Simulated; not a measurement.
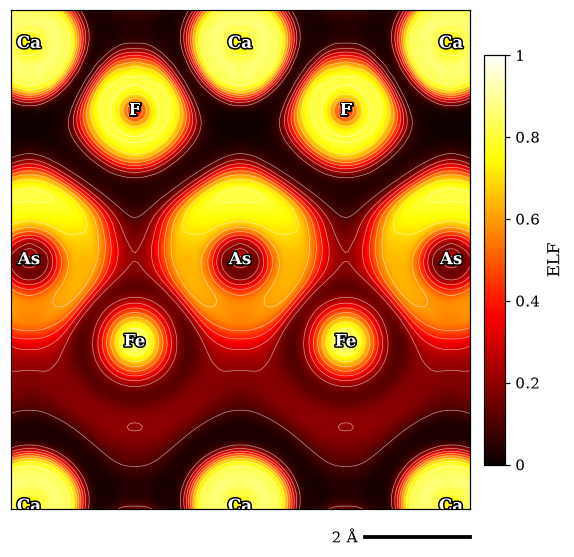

*CaFeAsF. ELF on the (100) plane of the conventional cell.*

Space group P4/nmm; a structure from a database of computed crystals, not necessarily the ambient phase; not relaxed (largest force 0.8 eV/Å); computed pressure about −7 GPa in this cell; the SCF solution may not be the lowest one; the program warned that another magnetic order may lie lower; spin-polarised.

Level of theory: Kohn-Sham DFT of a periodic cell, PBE, built-in PAW.

Core electrons are frozen (PAW), and the valence fields are smoothed inside the atomic spheres.

Question: Read the bonding off the picture.

Answer:
- Atoms in the plane: As, Fe, Ca and F.
- Ca–F (2.40 Å): the ELF is about 0.05 at the midpoint; no localised pair shows between them.
- Fe–As (2.57 Å): the ELF is about 0.45 at the midpoint.
- The features right at Fe and Ca lie inside the PAW spheres, where the map follows smoothed inner orbitals and isn't to be read closely.

Time and hardware: the PBE single point behind this (8 atoms in its input) took 17 s (wall time) on 4 threads of Arm Neoverse V1, with a peak memory of 0.71 GiB. The host was shared, and the program was a development build.
